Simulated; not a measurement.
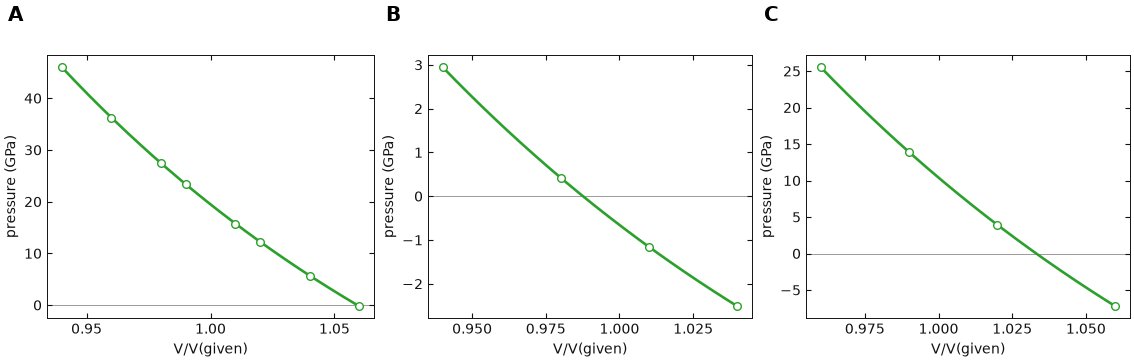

Each panel shows the pressure against V/V(given) for one of these solids: Mg₂Si, Fm-3m (No. 225), 21.7 Å³/atom; NbC, Fm-3m (No. 225), 10.6 Å³/atom; TaN, P6/mmm (No. 191), 11.3 Å³/atom.

Computed with an electronic-structure code: periodic Kohn-Sham DFT of a crystal at fixed atoms, scaled to the stated factor times the given cell; pressure positive in compression, energy less spherical unpolarised free atoms. Level: PBE.

**Match the panels to the solids.**

A is NbC (pressure from −0.2 GPa to 46.0 GPa); B is Mg₂Si (pressure from −2.514 GPa to 2.947 GPa); C is TaN (pressure from −7.2 GPa to 25.5 GPa).

For Mg₂Si, limits of the calculation: small gap, it may come from the mesh.

For TaN, limits of the calculation: field gradient without spin-orbit coupling on heavy atoms; no gap: field gradients move with the k mesh; no spin-orbit coupling on heavy atoms; the atomic fractions, and in a volume scan the shape, are frozen while scaling, which makes layered, chain and framework solids too stiff.

Run times: 16 timed runs behind this (inputs of 2 to 6 atoms) needed 1.9 to 25 s of wall time each (median 15 s), on 1 to 2 threads of various Arm Neoverse and Intel Xeon processors. The hosts were shared, and the program was a development build.
